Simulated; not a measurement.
Run report: Mg8BrO8, single-point calculation (part 2 of 2)

Continued. System: Mg8BrO8 (slab, 34 atoms in the cell). Method: DFT PBE+D3(BJ), scalar-relativistic, plane waves, PAW, no spin polarisation; cutoff 420 eV, 3×3×1 k-mesh, Gaussian smearing of 0.05 eV. The structure derives from an entry of the Crystallography Open Database. It belongs to a series of runs on one base structure; here: the whole at its places in the relaxed adsorbed structure.

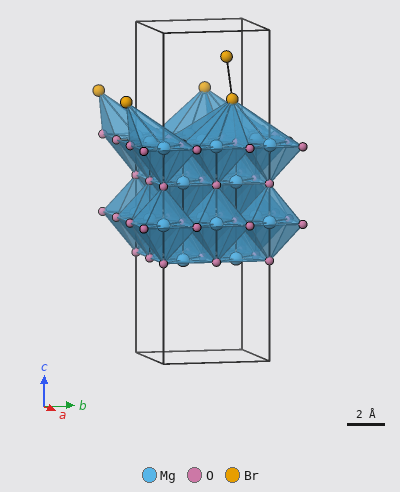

Figure 1. The structure as given in the input (polyhedral view of the cell of the calculation, with the vacuum cut short, seen slightly off an axis; polyhedra are completed across the faces of the cell). An atom can appear more than once, as a periodic image.

## What the program printed, continued
```
  k-point 0: bands = ["-73.3768", "-73.3737", "-73.3680", "-73.3669", "-73.2372", "-73.2342", "-73.2264", "-73.2110", "-72.8966", "-72.8209", "-72.7846", "-72.7813", "-72.7799", "-72.7763", "-72.7409", "-72.7380", "-40.2080", "-40.2045", "-40.1982", "-40.1963", "-40.1221", "-40.1221", "-40.1127", "-40.1127", "-40.0765", "-40.0765", "-40.0709", "-40.0709", "-40.0603", "-40.0555", "-40.0508", "-40.0369", "-39.9950", "-39.9793", "-39.9747", "-39.9685", "-39.9437", "-39.9349", "-39.9293", "-39.9162",
      "-39.6745", "-39.6582", "-39.6581", "-39.5946", "-39.5944", "-39.5910", "-39.5747", "-39.5637", "-39.5609", "-39.5603", "-39.5463", "-39.5416", "-39.5402", "-39.5370", "-39.5266", "-39.5262", "-39.5201", "-39.5181", "-39.5003", "-39.4996", "-39.4975", "-39.4969", "-39.4952", "-39.4918", "-17.5927", "-17.1434", "-16.7598", "-16.5357", "-16.5086", "-16.5062", "-16.4920", "-16.4040", "-16.2187", "-16.2131", "-16.2116", "-16.2116", "-16.1813", "-15.9201", "-15.9176", "-15.7514",
      "-15.2193", "-12.8546", "-5.0453", "-4.8016", "-4.7992", "-4.7847", "-4.6704", "-4.3462", "-4.3442", "-4.1844", "-4.1578", "-4.1564", "-4.1167", "-4.0577", "-3.6906", "-3.6890", "-3.1539", "-2.9243", "-2.9213", "-2.5110", "-2.4972", "-2.1170", "-2.1117", "-2.1081", "-2.0971", "-2.0229", "-1.9697", "-1.9327", "-1.9200", "-1.8738", "-1.7041", "-1.7040", "-1.4123", "-1.3178", "-1.3171", "-1.3103", "-1.2888", "-1.2877", "-1.1838", "-1.1793",
      "-1.1792", "-1.1677", "-1.1351", "-1.0872", "-1.0169", "-0.9947", "-0.9937", "-0.9280", "-0.9271", "-0.8208", "-0.8204", "-0.5954", "-0.5934", "-0.4946", "-0.4887", "2.0321", "2.8404", "3.8801", "4.8086", "5.5444", "5.9182", "5.9194", "5.9589", "6.7798", "6.9152", "6.9690", "6.9999", "7.0233", "7.1466", "7.2242", "7.3999", "7.7873", "7.9162", "8.0577", "8.2145", "8.2212", "8.3956", "8.5127", "8.6319", "8.7721",
      "8.9169", "8.9462", "8.9815", "8.9837", "9.0087", "9.0990", "9.1146", "9.3626", "9.4048"]
  k-point 1: bands = ["-73.3766", "-73.3736", "-73.3680", "-73.3674", "-73.2371", "-73.2341", "-73.2266", "-73.2110", "-72.8966", "-72.8209", "-72.7843", "-72.7810", "-72.7803", "-72.7767", "-72.7409", "-72.7380", "-40.2076", "-40.2043", "-40.1980", "-40.1970", "-40.1198", "-40.1149", "-40.1111", "-40.1028", "-40.0874", "-40.0811", "-40.0752", "-40.0723", "-40.0601", "-40.0549", "-40.0514", "-40.0370", "-39.9916", "-39.9740", "-39.9679", "-39.9670", "-39.9477", "-39.9397", "-39.9353", "-39.9186",
      "-39.6743", "-39.6579", "-39.6556", "-39.5940", "-39.5906", "-39.5890", "-39.5693", "-39.5631", "-39.5576", "-39.5510", "-39.5462", "-39.5421", "-39.5416", "-39.5375", "-39.5370", "-39.5299", "-39.5252", "-39.5203", "-39.5032", "-39.5000", "-39.4998", "-39.4968", "-39.4946", "-39.4915", "-17.4092", "-17.0404", "-16.9266", "-16.7207", "-16.5379", "-16.4431", "-16.4372", "-16.3390", "-16.2924", "-16.2900", "-16.2229", "-16.1415", "-16.1375", "-15.9946", "-15.9149", "-15.8084",
      "-15.2183", "-12.8538", "-4.9434", "-4.5600", "-4.5192", "-4.4093", "-4.2682", "-4.2128", "-4.1906", "-4.0915", "-4.0652", "-4.0180", "-3.8639", "-3.7845", "-3.7132", "-3.4304", "-3.3787", "-3.0044", "-2.7680", "-2.6475", "-2.6036", "-2.5499", "-2.4375", "-2.3148", "-2.1495", "-2.1283", "-1.9473", "-1.9389", "-1.8347", "-1.8265", "-1.7362", "-1.7030", "-1.6982", "-1.6707", "-1.6626", "-1.6388", "-1.6247", "-1.5444", "-1.4188", "-1.2899",
      "-1.2825", "-1.2670", "-1.1840", "-1.1627", "-1.1622", "-1.1189", "-1.0495", "-0.9953", "-0.9213", "-0.8688", "-0.7880", "-0.7532", "-0.6414", "-0.4962", "-0.4895", "2.0835", "3.3808", "4.5613", "4.5919", "5.3983", "5.8736", "6.1768", "6.2732", "6.4530", "6.7249", "6.8451", "7.1284", "7.2268", "7.3289", "7.4451", "7.5921", "7.6482", "7.6789", "7.9020", "8.1577", "8.4149", "8.5966", "8.7643", "8.7694", "8.8634",
      "8.9434", "9.0601", "9.2280", "9.4888", "9.4949", "9.5388", "9.5557", "9.5844", "9.6529"]
  k-point 2: bands = ["-73.3766", "-73.3736", "-73.3680", "-73.3673", "-73.2366", "-73.2348", "-73.2263", "-73.2111", "-72.8966", "-72.8209", "-72.7841", "-72.7819", "-72.7794", "-72.7769", "-72.7409", "-72.7380", "-40.2076", "-40.2043", "-40.1980", "-40.1970", "-40.1199", "-40.1149", "-40.1111", "-40.1028", "-40.0874", "-40.0811", "-40.0753", "-40.0722", "-40.0597", "-40.0561", "-40.0506", "-40.0371", "-39.9889", "-39.9794", "-39.9705", "-39.9598", "-39.9525", "-39.9372", "-39.9326", "-39.9207",
      "-39.6743", "-39.6579", "-39.6556", "-39.5941", "-39.5904", "-39.5891", "-39.5691", "-39.5635", "-39.5578", "-39.5506", "-39.5460", "-39.5432", "-39.5403", "-39.5378", "-39.5375", "-39.5297", "-39.5246", "-39.5208", "-39.5025", "-39.5006", "-39.4993", "-39.4975", "-39.4946", "-39.4915", "-17.4092", "-17.0405", "-16.9268", "-16.7206", "-16.5378", "-16.4431", "-16.4371", "-16.3390", "-16.2923", "-16.2901", "-16.2231", "-16.1415", "-16.1377", "-15.9946", "-15.9140", "-15.8086",
      "-15.2188", "-12.8538", "-4.9465", "-4.5609", "-4.5166", "-4.4106", "-4.2693", "-4.2127", "-4.1913", "-4.0930", "-4.0609", "-4.0133", "-3.8639", "-3.7843", "-3.7151", "-3.4309", "-3.3779", "-3.0031", "-2.7684", "-2.6476", "-2.6104", "-2.5416", "-2.4349", "-2.3171", "-2.1481", "-2.1303", "-1.9473", "-1.9385", "-1.8344", "-1.8268", "-1.7357", "-1.7029", "-1.6977", "-1.6677", "-1.6635", "-1.6432", "-1.6242", "-1.5468", "-1.4187", "-1.2894",
      "-1.2825", "-1.2668", "-1.1840", "-1.1628", "-1.1621", "-1.1194", "-1.0498", "-0.9949", "-0.9209", "-0.8684", "-0.7880", "-0.7531", "-0.6412", "-0.5036", "-0.4888", "2.0842", "3.3808", "4.5647", "4.5920", "5.3984", "5.8805", "6.1836", "6.2732", "6.4512", "6.7373", "6.8452", "7.1284", "7.2261", "7.3147", "7.4392", "7.6098", "7.6496", "7.6871", "7.8938", "8.1491", "8.4007", "8.6040", "8.7612", "8.7669", "8.8554",
      "8.9438", "9.0327", "9.2369", "9.4825", "9.4935", "9.5131", "9.5552", "9.5827", "9.6658"]
  k-point 4: bands = ["-73.3764", "-73.3734", "-73.3681", "-73.3677", "-73.2365", "-73.2347", "-73.2265", "-73.2111", "-72.8966", "-72.8209", "-72.7837", "-72.7815", "-72.7798", "-72.7772", "-72.7409", "-72.7381", "-40.2073", "-40.2040", "-40.1981", "-40.1975", "-40.1093", "-40.1090", "-40.1054", "-40.1039", "-40.0867", "-40.0851", "-40.0828", "-40.0824", "-40.0595", "-40.0555", "-40.0512", "-40.0373", "-39.9836", "-39.9720", "-39.9668", "-39.9605", "-39.9516", "-39.9429", "-39.9390", "-39.9255",
      "-39.6741", "-39.6555", "-39.6553", "-39.5898", "-39.5896", "-39.5875", "-39.5606", "-39.5559", "-39.5535", "-39.5521", "-39.5461", "-39.5439", "-39.5410", "-39.5393", "-39.5360", "-39.5353", "-39.5316", "-39.5311", "-39.5029", "-39.5021", "-39.5004", "-39.4996", "-39.4941", "-39.4911", "-17.2455", "-16.9655", "-16.8089", "-16.7987", "-16.6576", "-16.5254", "-16.4711", "-16.4453", "-16.3029", "-16.2701", "-16.1695", "-16.1587", "-16.0914", "-16.0495", "-15.9195", "-15.8629",
      "-15.2177", "-12.8530", "-4.8975", "-4.1828", "-4.1745", "-4.0960", "-4.0811", "-3.9526", "-3.9293", "-3.8389", "-3.8247", "-3.6313", "-3.6251", "-3.4919", "-3.4646", "-3.4267", "-3.4023", "-3.2234", "-2.9290", "-2.8412", "-2.7030", "-2.5936", "-2.5532", "-2.5025", "-2.4432", "-2.3558", "-2.2367", "-2.2026", "-2.1578", "-2.0391", "-2.0031", "-1.8858", "-1.8639", "-1.8478", "-1.8007", "-1.6146", "-1.5572", "-1.5455", "-1.5177", "-1.4392",
      "-1.4187", "-1.3789", "-1.3389", "-1.2630", "-1.2146", "-1.1878", "-1.1238", "-1.1132", "-1.0407", "-0.9649", "-0.9269", "-0.8993", "-0.7451", "-0.4985", "-0.4872", "2.1092", "3.8513", "5.0223", "5.0228", "5.0841", "5.9406", "6.0080", "6.1147", "6.4431", "6.7130", "6.9499", "7.3208", "7.3215", "7.3702", "7.7844", "7.9120", "7.9583", "7.9957", "8.0219", "8.2006", "8.3605", "8.5717", "8.6353", "8.6849", "8.8050",
      "8.9363", "9.2175", "9.2494", "9.3061", "9.5222", "9.5838", "9.6772", "9.7333", "9.8330"]
```

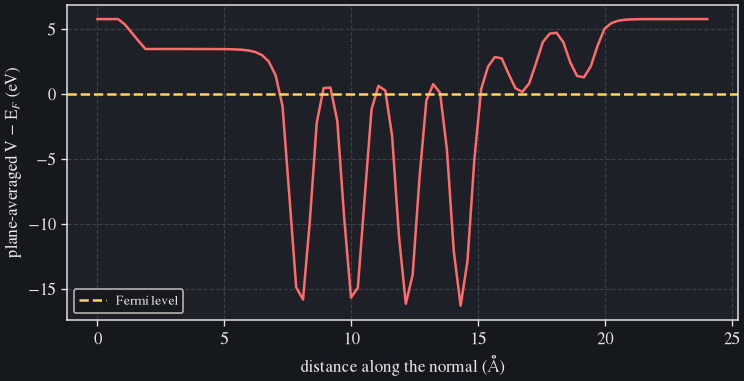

Figure 2. Plane average of the electrostatic potential energy of an electron across the cell, from the Fermi level. The vacuum level lies 5.77 eV above the Fermi level on the upper side and 3.47 eV on the lower.

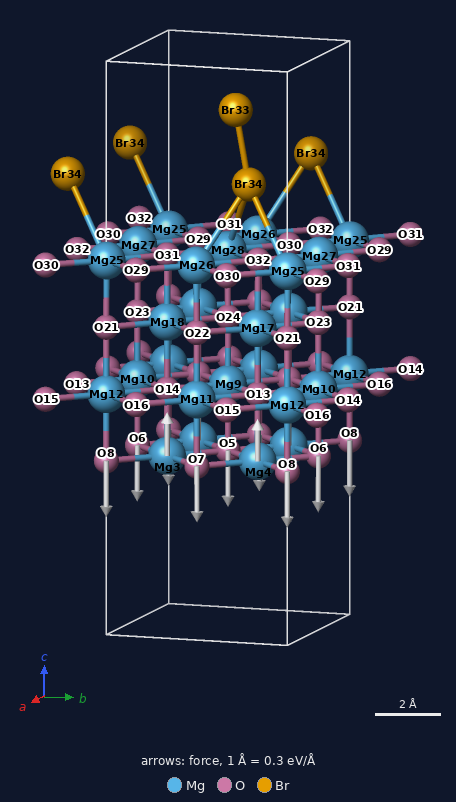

Figure 3. Forces on the atoms as white arrows (ball-and-stick view of the cell of the calculation, with the vacuum cut short, seen slightly off an axis; bonded neighbours outside the cell are drawn too; atoms are numbered from 1 in the order of the input); the smallest are left out. The largest act on O5, O6, O7, O8 (0.53 eV/Å); Mg2, Mg3 (0.41 eV/Å); Mg1 (0.41 eV/Å); Mg4 (0.40 eV/Å). The geometry is not a stationary point of this energy.

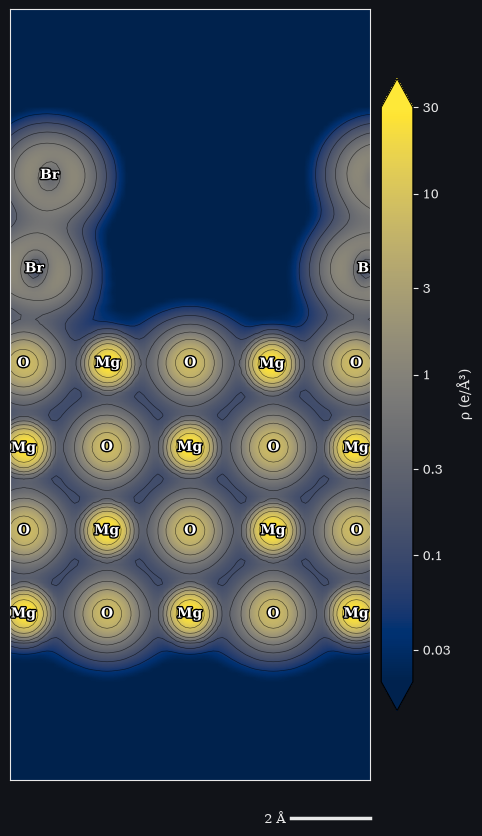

Figure 4. Valence charge density (pseudo) on the (110) plane of the calculation cell, a cut from vacuum to vacuum. Atoms in the plane: Mg, O and Br. Mg–O (2.08 Å): ρ is about 0.36 e/Å³ halfway. Br–Br (2.40 Å): the density is about 0.62 e/Å³ at the midpoint. Mg–Br (3.04 Å): the density is about 0.12 e/Å³ at the midpoint, with its minimum of 0.07 e/Å³ about 1.1 Å from Mg. Mg–O (2.12 Å): the density is about 0.33 e/Å³ at the midpoint. The density dies away to nearly zero in the vacuum. The fields are those of the smooth PAW valence density.

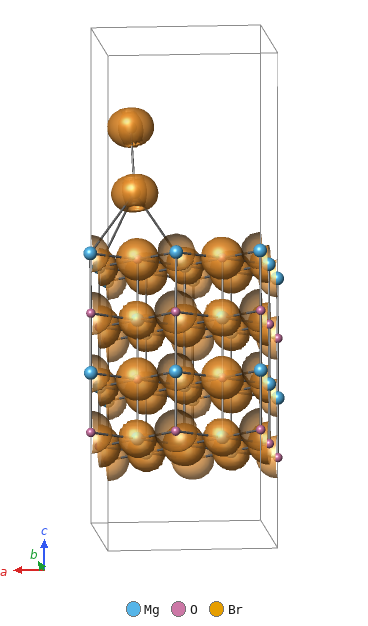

Figure 5. Isosurface of the valence pseudo-density at 1 e/Å³ (orange), seen at an oblique angle. Sticks mark near contacts. At this value the density breaks into separate islands; it holds about 70 % of the electrons treated as valence (semicore included). It is pinched off along the Mg–O (2.08 Å), Br–Br (2.40 Å), Mg–Br (3.04 Å) and Mg–O (2.12 Å) contacts. On the grid the lowest density along these lines, outside the cores, is 0.3 e/Å³ (Mg–O, 2.08 Å), 0.62 e/Å³ (Br–Br, 2.40 Å), 0.07 e/Å³ (Mg–Br, 3.04 Å) and 0.27 e/Å³ (Mg–O, 2.12 Å).

Cost: the PBE+D3(BJ) single point behind this (34 atoms in its input) took 23 s (wall time) on 4 threads of AMD EPYC 7R43 (Zen 3), with a peak memory of 2.9 GiB. Command: `dft run input.yaml --threads 4 --pin off --max-ram 10240MiB --backend cpu --events-out ev --progress --plain --runs-dir out`. The host was shared with other jobs. The program was a development build.
